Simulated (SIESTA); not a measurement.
## A series of single points on AlCo

System: AlCo (Pm-3m, 2 atoms in the cell).
Method: Kohn-Sham DFT of a periodic cell, PBEsol, PseudoDojo 0.4 standard, converted to PSML, spin-polarised (SIESTA 5.4.2).

The 6 runs differ only in the geometry, by an even scaling of the cell at fixed fractional positions. The structure derives from a Materials Project entry.

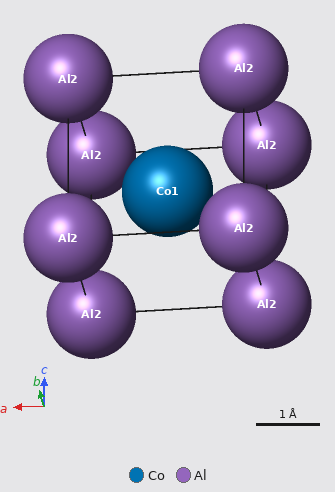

Figure 1. The structure of run 4 (spheres-only view of the cell of the calculation, seen at an oblique angle; atoms are numbered from 1 in the order of the input). An atom can appear more than once, as a periodic image.

## Input of run 4
```
SystemName                      AlCo
SystemLabel                     AlCo
NumberOfSpecies                 2
NumberOfAtoms                   2
%block ChemicalSpeciesLabel
  1  27 Co
  2  13 Al
%endblock ChemicalSpeciesLabel

LatticeConstant                 1.0 Ang
%block LatticeVectors
     2.8194032100     0.0000000000     0.0000000000
     0.0000000000     2.8194032100     0.0000000000
     0.0000000000     0.0000000000     2.8194032100
%endblock LatticeVectors
AtomicCoordinatesFormat         Fractional
%block AtomicCoordinatesAndAtomicSpecies
     0.5000000000     0.5000000000     0.5000000000  1  Co
     0.0000000000     0.0000000000     0.0000000000  2  Al
%endblock AtomicCoordinatesAndAtomicSpecies

%block kgrid.MonkhorstPack
    9   0   0  0.0
    0   9   0  0.0
    0   0   9  0.0
%endblock kgrid.MonkhorstPack
XC.Functional                   GGA
XC.Authors                      PBEsol
PAO.BasisSize                   DZP
PAO.EnergyShift                 0.003 Ry
Mesh.Cutoff                     800 Ry
Spin                            polarized
%block DM.InitSpin
    1   2.000
    2   0.000
%endblock DM.InitSpin
OccupationFunction              FD
ElectronicTemperature           0.05 eV
MaxSCFIterations                200
SCF.MustConverge                false
SCF.Mixer.Method                Pulay
SCF.Mixer.Weight                0.1
SCF.Mixer.History               10
SCF.DM.Tolerance                5.0e-05
SCF.H.Tolerance                 1.0e-03 eV
WriteForces                     true
Charge.Mulliken                 end
Charge.Hirshfeld                end
Charge.Voronoi                  end
SaveRho                         true
SaveElectrostaticPotential      true
%block PAO.Basis
  Co 5
  n=3 0 2
    2.527 0.000
  n=4 0 2
    7.312 0.000
  n=3 1 2
    2.827 0.000
  n=4 1 1
    7.312
  n=3 2 2
    4.649 0.000
%endblock PAO.Basis
```

Command:
```bash
siesta AlCo.fdf > AlCo.out 2>&1
```

Run 2 has the same physical settings and fractional positions; its lattice vectors (Å) are:
```
   2.781298    0.000000    0.000000
   0.000000    2.781298    0.000000
   0.000000    0.000000    2.781298
```

## Results, with one run withheld

| run | volume per atom (Å³) | free energy per atom, from the lowest run given (meV) | pressure (GPa) |
| --- | --- | --- | --- |
| 1 | 10.533 | 29.06 | 14.53 |
| 2 | 10.758 | ? | ? |
| 3 | 10.982 | 3.07 | 4.40 |
| 4 | 11.206 | 0.00 | 0.06 |
| 5 | 11.430 | 2.84 | −3.85 |
| 6 | 11.654 | 10.65 | −7.24 |

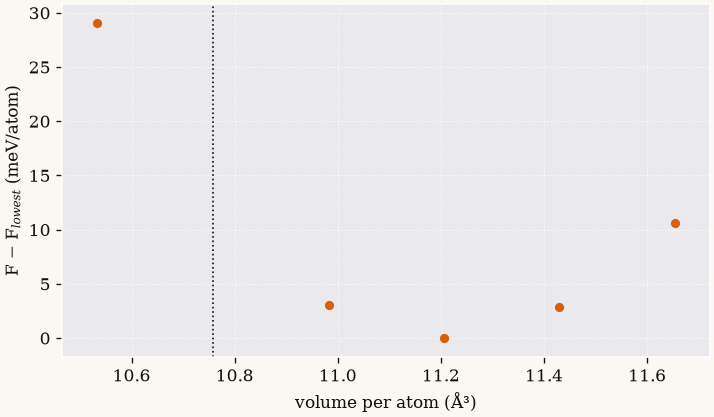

Figure 2. Free energy per atom of the runs given; the dotted line marks run 2.

Estimate the energy of run 2 from the others.

A cubic polynomial in V^(−2/3) (the Birch–Murnaghan form), fitted to the 5 runs given, misses them by at most 0.06 meV per atom. With x = V^(−2/3) − 0.20037 Å⁻², it reads F = 0.24507 + 553.12 x + 4.0499e+05 x² + 5.5036e+05 x³ (meV per atom). At run 2 it gives 12.43 meV per atom, and the run itself gives 12.53. The slope of the fit gives a pressure −dF/dV of 9.18 GPa there, and the run prints 9.26 GPa. The two needn't agree exactly: the fit is approximate, and the printed stress carries an error of its own. The fit has its minimum at 11.207 Å³ per atom, where V d²F/dV² gives 205 GPa: the bulk modulus at this level, since symmetry fixes the shape and the positions.

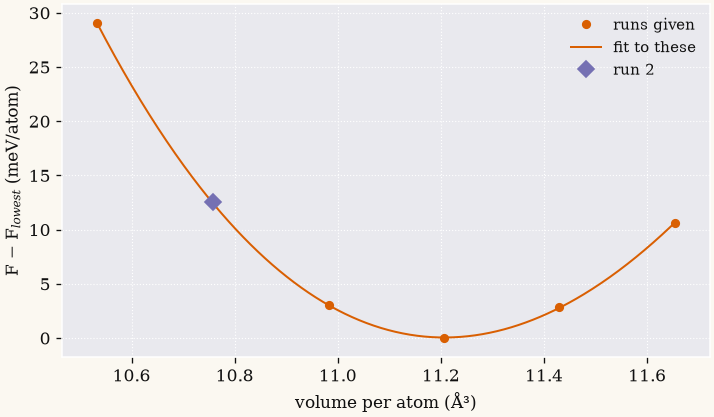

Figure 3. The fit and the withheld run.

## Some lines of the output (run 2)
```
[...]
outcell: Cell volume (Ang**3)        :     21.5151
stepf: Fermi-Dirac step function
siesta: Etot    =     -4218.965237
siesta: FreeEng =     -4218.977352
        iscf     Eharris(eV)        E_KS(eV)     FreeEng(eV)     dDmax    Ef(eV) dHmax(eV)
siesta: E_KS(eV) =            -4222.6366
siesta: E_KS - E_eggbox =     -4222.6366
siesta: Etot    =     -4222.636596
siesta: FreeEng =     -4222.640459
siesta:         Fermi =      -7.180344
siesta: Cell volume =         21.515072 Ang**3
    Orbital volume contribution        =           2.653558 eV
```

Notes: Points of doubt noted for this run: mulliken charges mean little with such far-reaching orbitals. With a small basis of atomic orbitals these values can differ much from converged plane-wave results.

Timing: 6 timed runs behind this (PBEsol single point; inputs of 2 atoms) took 4.6 to 7.1 min of wall time each (median 6.2 min), on one thread of Arm Neoverse V2 or Intel Xeon 6975P-C (Granite Rapids). The hosts were shared with other jobs, which can slow a run.
